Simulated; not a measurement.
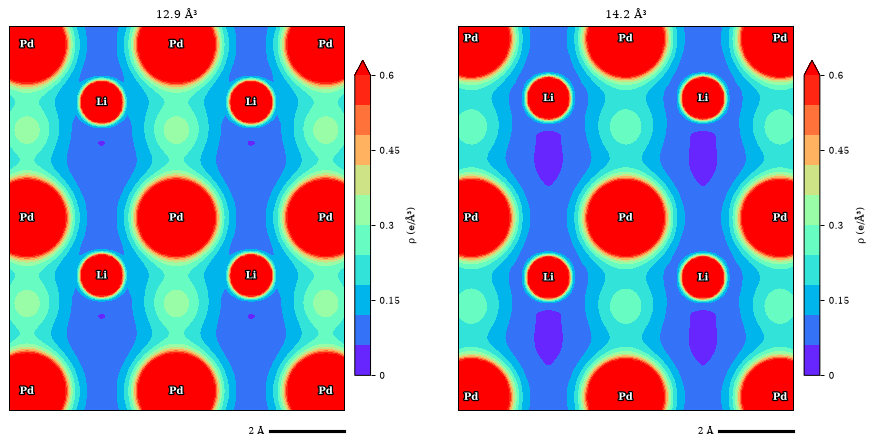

LiPd. The valence pseudo-density of cells scaled evenly to different volumes (given per atom above each panel), on the (110) plane of each (indices in the axes of the cell below), at one length scale and on one colour scale.

Computed with Kohn-Sham DFT of a periodic cell, PBE, built-in PAW.

The density is the valence pseudo-density of a PAW calculation; it isn't the true density close to the nuclei.

The largest cell:

```
Pd Li
1.0
     2.80372    0.00000    0.00000
    -1.40186    2.42809    0.00000
     0.00000    0.00000    4.18496
Pd Li
1 1
Direct
  0.33333 0.66667 0.50000
  0.00000 0.00000 0.00000
```

| volume (Å³/atom) | Li–Pd contact in the plane (Å) | ρ at its midpoint (e/Å³) | pressure (GPa) | 
| --- | --- | --- | --- |
| 12.88 | 2.558 | 0.257 | 9.4 | 
| 13.42 | 2.594 | ? | ? | 
| 14.24 | 2.646 | 0.218 | −0.8 | 

Q: Estimate the missing row, and compare with the calculation.

A: Over the known rows ln ρ falls by 1.87 per Å of Li–Pd distance (the line through the two), which gives 0.240 e/Å³ at 2.594 Å; the calculation gives 0.240 e/Å³. For the pressure, a straight line in volume between the neighbouring rows gives 5.4 GPa; the calculation gives 4.6, lower because pressure rises ever faster on compression.

Time and hardware: 3 timed runs behind this (PBE single point; inputs of 2 atoms) took 1.7 to 1.8 s of wall time each, on 2 threads of Arm Neoverse V1. Launch command: `dft run input.yaml --threads 2 --pin off --max-ram 5120MiB --backend cpu --events-out ev --progress --plain --runs-dir out`. The hosts were shared, so the times are rough. The program was a development build.
